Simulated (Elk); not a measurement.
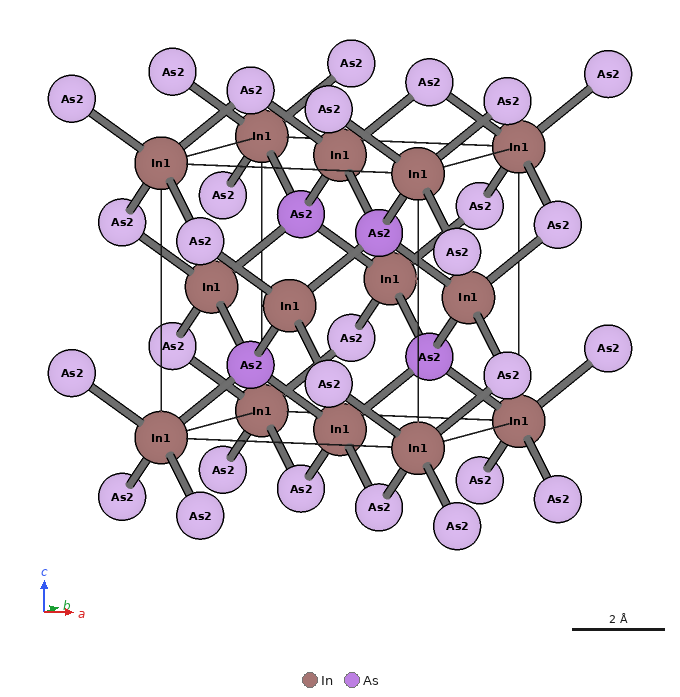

*The structure as given in the input (ball-and-stick view of the cell 4 times as large as that of the calculation, set on its symmetry axes, seen at an oblique angle; neighbours outside the cell are drawn fainter; atoms are numbered from 1 in the order of the input).*

Near neighbours in the crystal (not all of them lie inside the picture): In has 4 As at 2.61 Å; As has 4 In at 2.61 Å.

## Run report: InAs, single-point calculation

InAs (2 atoms in the cell), computed with DFT, LDA (Perdew-Wang), all-electron APW+lo, Dirac cores, scalar-relativistic bands; ground state, no spin polarisation (Elk 11.2.3 (patched build)).

The structure derives from an entry of the Crystallography Open Database.

### Standard output
```
┌─────────────────────────────────┐
│ Elk code version 11.2.3 started │
└─────────────────────────────────┘

┌──────────────────┐
│ Current task : 0 │
└──────────────────┘

Warning(gndstate): core states of species 1 leak from the muffin-tin :   0.5091939678E-03

Warning(gndstate): core states of species 2 leak from the muffin-tin :   0.5581985897E-03

┌──────────────────┐
│ Elk code stopped │
└──────────────────┘
```

### INFO.OUT (set-up, first and last loops)
```
┌─────────────────────────┐
│ Elk code version 11.2.3 │
└─────────────────────────┘

All units are atomic (Hartree, Bohr, etc.)

┌─────────────────────────────────────────────────┐
│ Ground-state run starting from atomic densities │
└─────────────────────────────────────────────────┘

Lattice vectors :
   0.000000000       5.703193444       5.703193444
   5.703193444       0.000000000       5.703193444
   5.703193444       5.703193444       0.000000000

Reciprocal lattice vectors :
 -0.5508479915      0.5508479915      0.5508479915
  0.5508479915     -0.5508479915      0.5508479915
  0.5508479915      0.5508479915     -0.5508479915

Unit cell volume      :    371.0088788
Brillouin zone volume :   0.6685829574

Muffin-tin inner radius fraction :   0.1000000000E-01

Nuclei treated as point charges

Species : 1 (In)
 parameters loaded from : In.in
 name : indium
 nuclear charge    :   -49.00000000
 electronic charge :    49.00000000
 atomic mass :    209300.4102
 muffin-tin radius :    2.360000000
 number of radial points in muffin-tin :    897
 inner part over the whole radius :   0.9406067134E-02
 number on inner part of muffin-tin    :    641
 approximate nuclear radius :   0.8768807633E-04
 number of mesh points to nuclear radius :    337
 atomic positions (lattice), magnetic fields (Cartesian) :
  1 :   0.00000000  0.00000000  0.00000000    0.00000000  0.00000000  0.00000000

Species : 2 (As)
 parameters loaded from : As.in
 name : arsenic
 nuclear charge    :   -33.00000000
 electronic charge :    33.00000000
 atomic mass :    136573.7220
 muffin-tin radius :    2.180000000
 number of radial points in muffin-tin :    749
 inner part over the whole radius :   0.9693293368E-02
 number on inner part of muffin-tin    :    533
 approximate nuclear radius :   0.7712558785E-04
 number of mesh points to nuclear radius :    271
 atomic positions (lattice), magnetic fields (Cartesian) :
  1 :   0.75000000  0.75000000  0.75000000    0.00000000  0.00000000  0.00000000

Total number of atoms per unit cell :    2
Total muffin-tin volume :    98.45536910
 ratio of muffin-tin to unit cell volume :   0.2653720024

Spin treatment :
 spin-unpolarised

Number of Bravais lattice symmetries :   48
Number of crystal symmetries         :   24
Crystal has no inversion symmetry
Complex Hermitian eigensolver will be used

k-point grid :      8     8     8
k-point offset :    0.000000000       0.000000000       0.000000000
k-point set is reduced with full crystal symmetry group
Total number of k-points :       43

Muffin-tin radius times maximum |G+k| :    7.500000000
 using average radius
Maximum |G+k| for APW functions       :    3.303964758
Maximum (1/2)|G+k|²                   :    5.458091560
Maximum |G| for potential and density :    14.00000000
Constant for pseudocharge density :    8
 order of it for each species :   15  15
 order of it for pair densities of each species (exact exchange by exxq0 0: 16) :   12  10
Radial integration step length :    4

G-vector grid sizes :     36    36    36
Number of G-vectors :    17153

Maximum angular momentum used for
 APW functions            :    9
 outer part of muffin-tin :    7
 inner part of muffin-tin :    2

Total nuclear charge    :   -82.00000000
Total core charge       :    48.00000000
Total valence charge    :    34.00000000
Total excess charge     :    0.000000000
Total electronic charge :    82.00000000

Effective Wigner radius, rₛ :    1.026031310

Number of empty states         :     10
Total number of valence states :     28
Total number of core states    :     48

Third-order local-orbitals added for an l without core states : T
Total number of local-orbitals :     37

Exchange-correlation functional :      3     0     0
 Perdew-Wang/Ceperley-Alder, Phys. Rev. B 45, 13244 (1992)
 gradient requirement :    0
 local density approximation (LDA)

Smearing type :    3
 Fermi-Dirac
Smearing width :   0.1000000000E-02
Effective electronic temperature (K) :    315.7750248

Mixing type :    3
 Broyden mixing, J. Phys. A: Math. Gen. 17, L317 (1984)

Kohn-Sham potential initialised from atomic data

┌──────────────────────────────┐
│ Self-consistent loop started │
└──────────────────────────────┘

┌─────────────────┐
│ Loop number : 1 │
└─────────────────┘

Energies :
 Fermi                       :     0.62324609102676E-01
 sum of occupied eigenvalues :     -4850.8294235559
 electron kinetic            :      8479.7926308541
 core electron kinetic       :      8087.0862363492
 Coulomb                     :     -16380.762452169
 Coulomb potential           :     -13014.970397904
 nuclear-nuclear             :     -815.09726708274
 electron-nuclear            :     -18131.719016216
 Hartree                     :      2566.0538311297
 Madelung                    :     -9873.2772532173
 xc potential                :     -315.65165650605
 exchange                    :     -227.89260297447
 correlation                 :     -7.6601164187844
 electron entropic           :    -0.85136523217440E-05
 total energy                :     -8136.5225492221

Charges :
 core                        :    48.00000000
 valence                     :    34.00000000
 interstitial                :    4.132178210
 muffin-tins (core leakage)
  species : 1 (In)
   atom 1                    :    46.74561995     (  0.5305327179E-03)
  species : 2 (As)
   atom 1                    :    31.12220184     (  0.5677563006E-03)
 total in muffin-tins        :    77.86782179
 total calculated charge     :    81.99879474
 total charge                :    82.00000000
 error                       :   0.1205255627E-02

[... loops left out ...]

┌──────────────────┐
│ Loop number : 15 │
└──────────────────┘

Energies :
 Fermi                       :     0.16015713118542
 sum of occupied eigenvalues :     -4845.3574009816
 electron kinetic            :      8481.6952169929
 core electron kinetic       :      8087.5585222035
 Coulomb                     :     -16382.259030339
 Coulomb potential           :     -13014.740625929
 nuclear-nuclear             :     -815.09726708274
 electron-nuclear            :     -18134.941882568
 Hartree                     :      2567.7801193119
 Madelung                    :     -9874.8887173746
 xc potential                :     -312.31199204524
 exchange                    :     -227.94501707621
 correlation                 :     -7.6601272994778
 electron entropic           :    -0.76656067947086E-05
 total energy                :     -8136.1689653876

Charges :
 core                        :    48.00000000
 valence                     :    34.00000000
 interstitial                :    4.203132594
 muffin-tins (core leakage)
  species : 1 (In)
   atom 1                    :    46.87284990     (  0.5091939678E-03)
  species : 2 (As)
   atom 1                    :    30.92401750     (  0.5581985897E-03)
 total in muffin-tins        :    77.79686741
 total calculated charge     :    81.99883157
 total charge                :    82.00000000
 error                       :   0.1168430855E-02

┌──────────────────────────────┐
│ Self-consistent loop stopped │
└──────────────────────────────┘

Warning : core states of species 1 leak from the muffin-tin :   0.5091939678E-03

Warning : core states of species 2 leak from the muffin-tin :   0.5581985897E-03

Wrote STATE.OUT
```

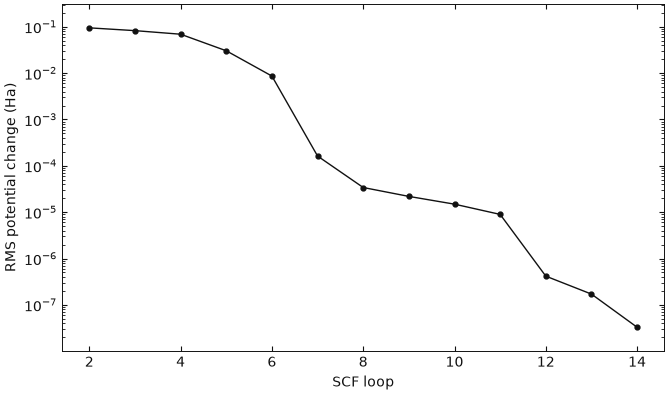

*Convergence of the self-consistent field: RMS potential change against the SCF loop.*

The residual falls at every step.

This output came from the following input.

### Input (elk.in)
```
tasks
  0

xctype
  3

rgkmax
  7.5

gmaxvr
  14.0

lmaxapw
  9

lmaxo
  7

lmaxi
  2

nrmtscf
  1.5

lradstp
  4

nempty
  5

epspot
  1e-06

epsengy
  0.0001

maxscl
  150

swidth
  0.001

sppath
  './'

avec
  0.00000000000 5.70319344412 5.70319344412
  5.70319344412 0.00000000000 5.70319344412
  5.70319344412 5.70319344412 0.00000000000

atoms
  2
  'In.in'
  1
  0.000000000000 0.000000000000 0.000000000000   0.000 0.000 0.000
  'As.in'
  1
  0.750000000000 0.750000000000 0.750000000000   0.000 0.000 0.000

ngridk
  8 8 8
```

Launch command:
```bash
OMP_NUM_THREADS=1 elk
```

### Key numbers

| quantity | value |
| --- | --- |
| outcome | converged |
| space group (tolerance 0.01 Å) | F-43m (216) |
| total energy | −8136.168965 hartree |
| Fermi energy | 0.160157 hartree |
| hardware | 1 thread of Arm Neoverse V2, 128 GiB of memory available, shared host |
| wall time | 27 s |
| peak memory | 0.07 GiB |

### Notes

The program warns: core states of species 1 leak from the muffin-tin; core states of species 2 leak from the muffin-tin.
